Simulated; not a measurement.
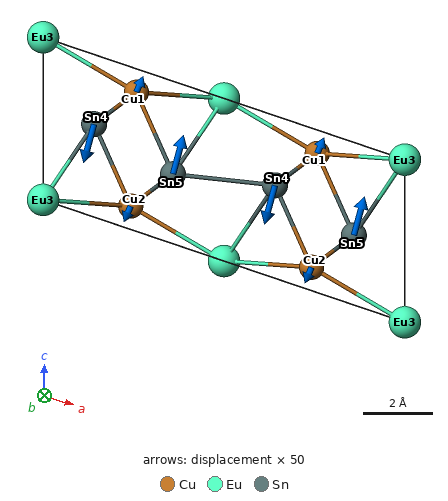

A relaxation of solid EuCu$_{2}$Sn$_{2}$ (set up in C2/m). The starting structure is drawn; blue arrows show the displacements (the part carried along by the change of the cell is left out), magnified 50 times.

The picture is a ball-and-stick view of the conventional cell (2 times the calculation's cell), seen along the b axis. Lengths and directions refer to the drawn axes.

These are results of an electronic-structure code, DFT PBEsol, scalar-relativistic, plane waves, PAW, not measurements.

Input
```yaml
crystal:
  lattice:
    - [5.60531823, -2.15228837, 0.0]
    - [5.60531823, 2.15228837, 0.0]
    - [-1.52965039, 0.0, 4.52062326]
  atoms:
    - { symbol: Cu, position: [0.25785662, 0.25785662, 0.85591815] }
    - { symbol: Cu, position: [0.74214338, 0.74214338, 0.14408185] }
    - { symbol: Eu, position: [0.0, 0.0, 0.0], spin: 7.4 }
    - { symbol: Sn, position: [0.64098074, 0.64098074, 0.57185733] }
    - { symbol: Sn, position: [0.35901926, 0.35901926, 0.42814267] }
basis:
  ecutwfc: 420
kpoints:
  mp_grid: { grid: [8, 8, 8] }
hamiltonian:
  xc: pbesol
scf:
  occupations: { method: gaussian, width: 0.05 }
  lower_state_search: "off"
output:
  forces: true
  stress: true
  eigenvalues: true
  populations: true
  hubbard: { sites: [{ species: Eu, l: f }] }
  write_density: true
  write_potential: true
  elf: true
  volumetric_format: npy
magnetization:
  spin_polarized: true
relax:
  adjacent_minimum: "off"
  f_tol: 0.005
  max_steps: 80
  cell: { stress_tol: 0.05 }
```

Launched with:
```bash
dft run input.yaml --threads 8 --pin off --max-ram 14336MiB --backend cpu --events-out ev --progress --plain --runs-dir out
```

Which element moves most?

Tin: up to 0.024 Å, against 0.010 Å for copper.

What did the optimiser do to the structure, and how much energy did it gain?

The largest moves relative to the cell, 0.024 Å, are those of Sn4 and Sn5. Sn4 goes roughly along −c. By element the largest moves are Sn 0.024 Å, Cu 0.010 Å. Eu stays in place. Cell: a 11.211 → 11.007 Å (−1.8 %), b 4.305 → 4.234 Å (−1.7 %), c 4.772 → 4.727 Å (−1.0 %), β 108.7° → 109.2°. Volume −4.6 %. Near-neighbour distances that change, for instance: Eu3–Sn4 3.437 → 3.364 Å, Sn4–Sn5 3.012 → 2.944 Å, Cu1–Eu3 3.358 → 3.292 Å, Cu1–Eu3 (another image) 3.179 → 3.128 Å. The space group stays C2/m (No. 12). Over 4 accepted moves (5 points after the start) the energy falls by 10.6 meV per atom. The largest force component goes from 0.046 to 0.0037 eV/Å. The pressure goes from −3.08 to 0.01 GPa. The SCF was repeated once at an unchanged geometry on a basis and grid sized afresh for the cell, which shifted the energy by 0.5 meV per atom at most. The run took 70 s on 8 threads of Intel(R) Xeon(R) 6975P-C (Granite Rapids) (shared host), peak memory 1.6 GiB.

Limits of the set-up: 4f states are treated without a Hubbard U.
